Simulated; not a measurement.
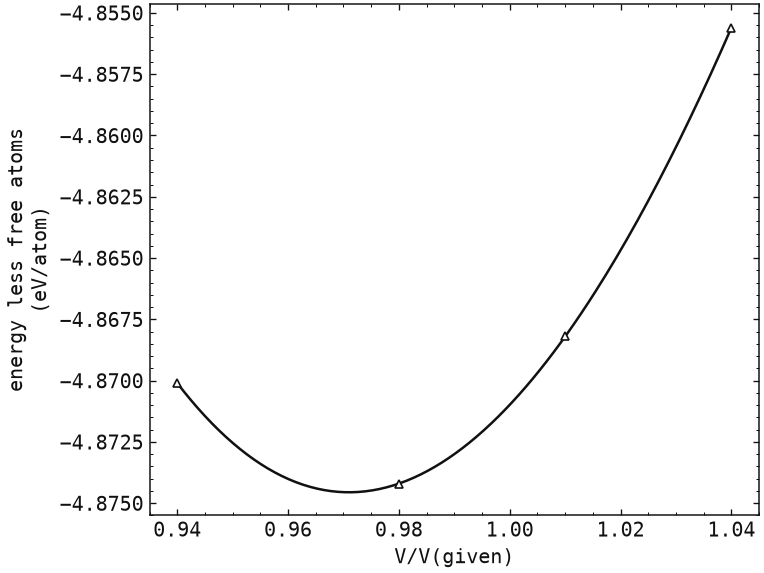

Plotted: energy less free atoms against V/V(given).

Calculation: periodic Kohn-Sham DFT of a crystal at fixed atoms, scaled to the stated factor times the given cell; pressure positive in compression, energy less spherical unpolarised free atoms. Level: PBEsol.

For which of these solids was it computed?
A. NaScSe₂, R-3m (No. 166), 23.0 Å³/atom
B. ScCl, R-3m (No. 166), 23.3 Å³/atom
C. O, P6_3/mmc (No. 194), 9.3 Å³/atom

B, ScCl: energy less free atoms from −4.8742 eV/atom to −4.8556 eV/atom. The others give: NaScSe₂, energy less free atoms from −5.0927 eV/atom to −5.0673 eV/atom; O, energy less free atoms from −5.1194 eV/atom to −5.0413 eV/atom.

For NaScSe₂, limits of the calculation: the atomic fractions, and in a volume scan the shape, are frozen while scaling, which makes layered, chain and framework solids too stiff.

For O, limits of the calculation: a lower magnetic state may exist; the volumes run don't bracket the minimum of the energy, so any equilibrium value is extrapolated; the atomic fractions, and in a volume scan the shape, are frozen while scaling, which makes layered, chain and framework solids too stiff.

For ScCl, limits of the calculation: the atomic fractions, and in a volume scan the shape, are frozen while scaling, which makes layered, chain and framework solids too stiff.

Timing: 13 timed runs behind this (inputs of 4 atoms) took 30 to 96 s of wall time each (median 67 s), on one thread of various Arm Neoverse and Intel Xeon processors. Launch command: `dft run input.yaml --threads 1 --pin off --max-ram 4096MiB --backend cpu --events-out ev --progress --plain --runs-dir out`. The hosts were shared, and the program was a development build.
